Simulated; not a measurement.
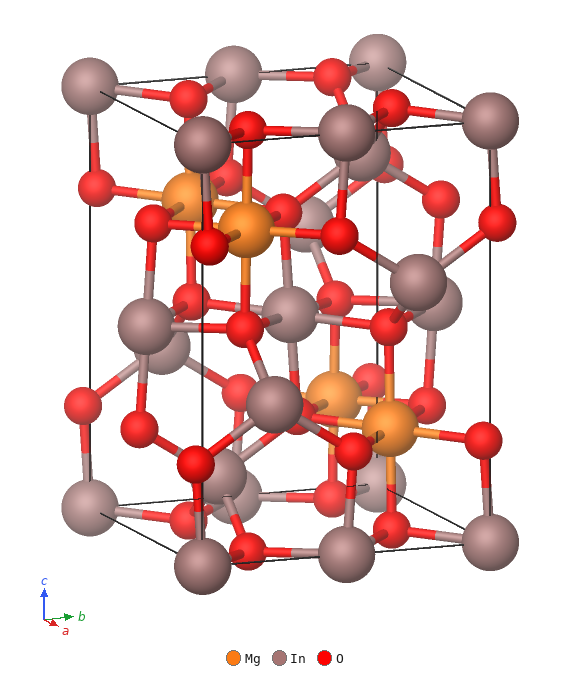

The image is a ball-and-stick drawing of a crystal, viewed slightly off an axis. The conventional unit cell is drawn as a box.

MgIn₂O₄, space group Imma (No. 74), a = 6.240 Å, b = 6.359 Å, c = 8.845 Å, α = 90.00°, β = 90.00°, γ = 90.00°. The structure was taken from a structure listed in the Materials Project. Earlier steps of the study, as a rule a relaxation of our own, may have changed the cell and positions, so they can lie some per cent off the listed ones. The program was used for an electronic-structure calculation on it.

This one geometry was computed with an electronic-structure code (DFT, plane waves, PAW) at five levels of theory: HSE06, PBE0, PBE with spin-orbit coupling, r2SCAN and PBE. It was relaxed beforehand with r2SCAN.

> Which level gives the highest pressure at this volume, and what does that say about its equilibrium volume?

Highest: PBE with spin-orbit coupling (5.4 GPa) and PBE (5.5 GPa), which points to the largest equilibrium volume. Lowest, with the smallest volume: HSE06 (-0.7 GPa) and PBE0 (-0.8 GPa). Levels within 0.5 GPa of each other can't be told apart.

> How does the band gap change with the level of theory?

PBE: a gap of 1.49 eV, direct; PBE with spin-orbit coupling: a gap of 1.49 eV, direct; r2SCAN: a gap of 2.01 eV, direct; HSE06: a gap of 2.97 eV, direct; PBE0: a gap of 3.67 eV, direct.

> Collect the results in a table.

| level | cutoff (eV) | k-mesh of the run's cell | gap (eV) | pressure (GPa) |
| --- | --- | --- | --- | --- |
| HSE06 | 420 | 4×4×4 | 2.97 | -0.7 |
| PBE0 | 420 | 4×4×4 | 3.67 | -0.8 |
| PBE with spin-orbit coupling | 420 | 6×6×6 | 1.49 | 5.4 |
| r2SCAN | 500 | 6×6×6 | 2.01 | 0.0 |
| PBE | 420 | 6×6×6 | 1.49 | 5.5 |

Gaps are taken on the k-mesh, the band path or extra points of each run.

Time and hardware: 5 timed runs behind this (inputs of 14 atoms) took 8.3 s to 2 min of wall time each (median 20 s), on one NVIDIA H100 GPU, with 2 threads of AMD EPYC 7R13 (Zen 3). Among them: r2SCAN single point, 8.3 s; PBE band structure, 20 s; PBE0 single point, 98 s; HSE06 single point, 2 min. The times give a sense of scale, and aren't a controlled comparison. The hosts were shared, so the times are rough. The program was a development build.
